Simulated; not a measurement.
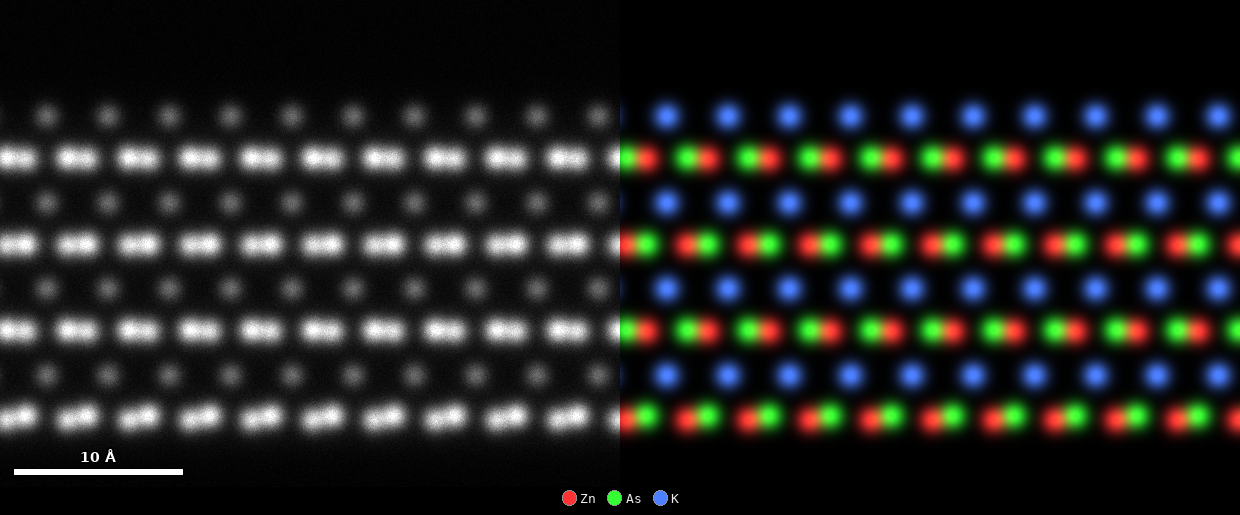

Cross-section of a (001) slab of KZnAs (P6_3/mmc), seen along a direction in its plane, the normal pointing up. Simulated incoherent Z contrast: every atom adds Z^1.6 spread by a probe of 1.16 Å full width; channelling and multiple scattering are left out. The probe carries 25 % of its weight in a tail 2.5 times as wide. Shot noise was added. Model: the geometry relaxed in a fixed cell with the program, DFT PBEsol, scalar-relativistic, plane waves, PAW. The right panel is a simulated map of the elements in the same area (atoms counted along the beam, one colour per element).

**How many atomic planes does the slab have, and what do they hold from top to bottom?**

8 planes (atoms within 0.35 Å in height count as one plane):

| plane | content | depth below the top plane (Å) |
| --- | --- | --- |
| 1 | K | 0.0 |
| 2 | ZnAs | 2.5 |
| 3 | K | 5.1 |
| 4 | ZnAs | 7.6 |
| 5 | K | 10.2 |
| 6 | ZnAs | 12.7 |
| 7 | K | 15.3 |
| 8 | ZnAs | 17.9 |

**How thick is it, and how does it end on either side?**

The outermost planes are 17.9 Å apart. The upper face ends in K and the lower in ZnAs, so the sequence of planes is different from the two sides.

The PBEsol relaxation behind this (12 atoms in its input) needed 6.3 min of wall time on one thread (processor not recorded). The program was a development build.
